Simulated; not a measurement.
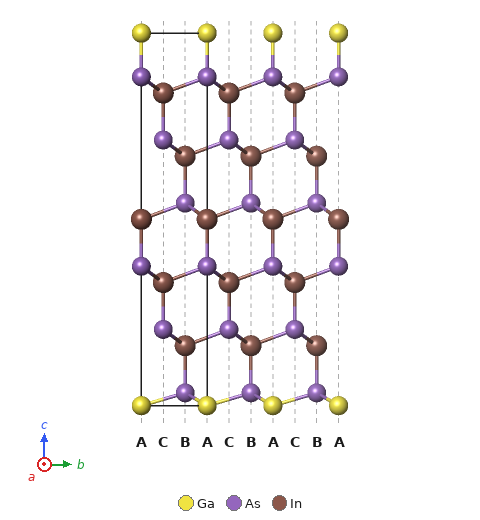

Projection along an edge of the hexagonal mesh, stacking direction c upwards. The dashed lines mark the three columns A (0, 0), B (1/3, 2/3) and C (2/3, 1/3). The sequence starts with the first layer at or above the cell's origin.

In5GaAs6 (space group P3m1, No. 156). Coordinates: coordinates from a relaxation with DFT PBEsol, scalar-relativistic, plane waves, PAW.

> Read off the stacking sequence over one period.

Ga(A) – As(B) – In(B) – As(C) – In(C) – As(A) – In(A) – As(B) – In(B) – As(C) – In(C) – As(A) (twelve layers in 20.88 Å).

> How are the As layers alone stacked?

As layers alone: BCABCA, the cubic close-packed type.

> Which positions between or in the As layers do the other atoms fill?

In: five tetrahedral sites; Ga: one tetrahedral site (per hexagonal cell).

Timing: the PBEsol cell relaxation behind this (12 atoms in its input) needed 7.6 min on 2 threads of Arm Neoverse V1, with a peak memory of 1.3 GiB. The host was shared with other jobs. The program was a development build.
